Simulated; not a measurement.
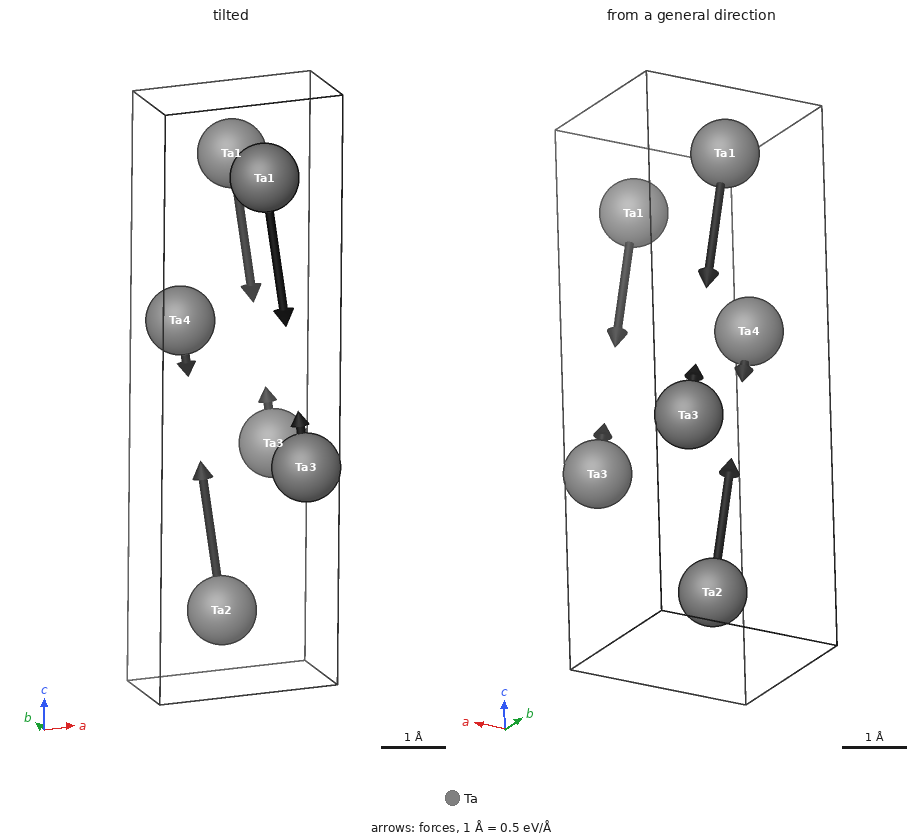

A spheres-only rendering, viewed slightly off an axis and from a general direction. Lines trace the edges of the simulation cell. The arrows are the computed forces on the atoms.

System: Ta. Setup: DFT PBEsol, scalar-relativistic, plane waves, PAW; cutoff 420 eV, a 22×22×7 grid in reciprocal space, Gaussian smearing of 0.15 eV, no spin polarisation.

Question: Do the forces show a relaxed structure?

Answer: No. The atoms still feel forces of up to about 0.94 eV/Å, far above a usual threshold of 0.01 to 0.03 eV/Å.

Question: Which atom carries the strongest force?

Answer: Ta1 and Ta2, about 0.94 eV/Å.

Starting structure: a structure as deposited in the Crystallography Open Database. The cell was then strained or its atoms displaced on purpose. The program was used for an electronic-structure calculation on it.

A run of the PBEsol single point behind this (4 atoms in its input) needed 72 s on 2 threads of Arm Neoverse V2, with a peak memory of 2.4 GiB. The host was shared with other jobs. The program was a development build.
